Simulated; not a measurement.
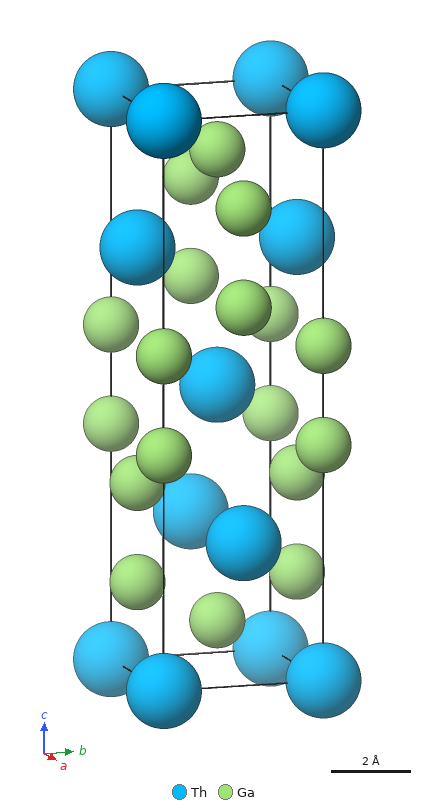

Spheres-only drawing of the structure, looking slightly off an axis. Thin lines show the conventional unit cell, with boundary atoms drawn in all their periodic places.

Cell constants: a = 4.278 Å, b = 4.278 Å, c = 14.812 Å, α = 90.00°, β = 90.00°, γ = 90.00°.

Count the atoms and give the formula.

ThGa2. The cell holds 4 Th, 8 Ga, counting shared atoms by their share.

What are the crystal system and the lattice centring?

Body-centred tetragonal.

Name the space group.

I4_1/amd (No. 141), with Th on 4a and Ga on 8e.

Where the cell comes from: a structure as deposited in the Crystallography Open Database, scaled to 102.9 % of the listed volume. No relaxation was applied. An electronic-structure calculation with the program was run on it.

At this level of theory the cell isn't at rest (force components up to 0.8 eV/Å), so its distances can differ from those at equilibrium, the more so the softer the solid.

Cost: the run behind this (6 atoms in its input) took 4 min of wall time on one thread (processor not recorded). The program was a development build.
